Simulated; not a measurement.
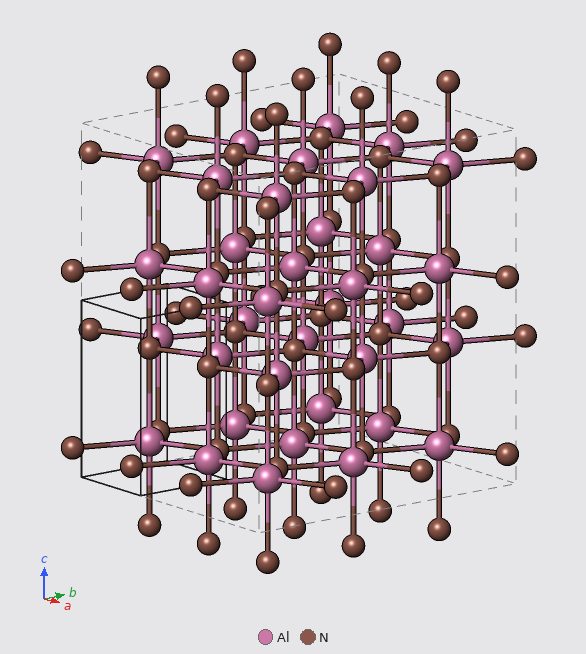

An orthographic ball-and-stick view of the structure, slightly off an axis. Shown are 3×3×2 repeats of the conventional unit cell, one of them outlined in solid lines. Some neighbours outside the box are added.

AlN, space group P-3m1 (No. 164), a = 3.38 Å, b = 3.38 Å, c = 4.15 Å, α = 90.00°, β = 90.00°, γ = 120.00°.

Calculation details: DFT PBE, scalar-relativistic, plane waves, PAW; a 420 eV plane-wave basis, a 9×9×6 mesh of k-points, Gaussian smearing of 0.02 eV, no spin polarisation.

**Does it come out as a metal, or with a gap?**

An insulator at this level, with a gap of 3.24 eV on the k-mesh (the true edges may lie between mesh points, so the gap can be somewhat smaller).

**Give the pressure and its sign.**

The computed pressure is -4.9 GPa (stretched: it would shrink). The stress isn't hydrostatic: its largest component is 8.1 GPa in size.

Its origin is a structure listed in the Materials Project. The cell was then strained or its atoms displaced on purpose. It went into a calculation with the program.

At this level of theory the cell isn't at rest (stretched, at -5 GPa and forces up to 1.7 eV/Å), so its distances can differ from those at equilibrium, the more so the softer the solid.

The PBE single point behind this (4 atoms in its input) needed 4 s on one thread (processor not recorded). The command was `dft run input.yaml --threads 1 --pin off --max-ram 1331MiB --backend cpu --events-out ev --progress --plain --runs-dir out`. The program was a development build.
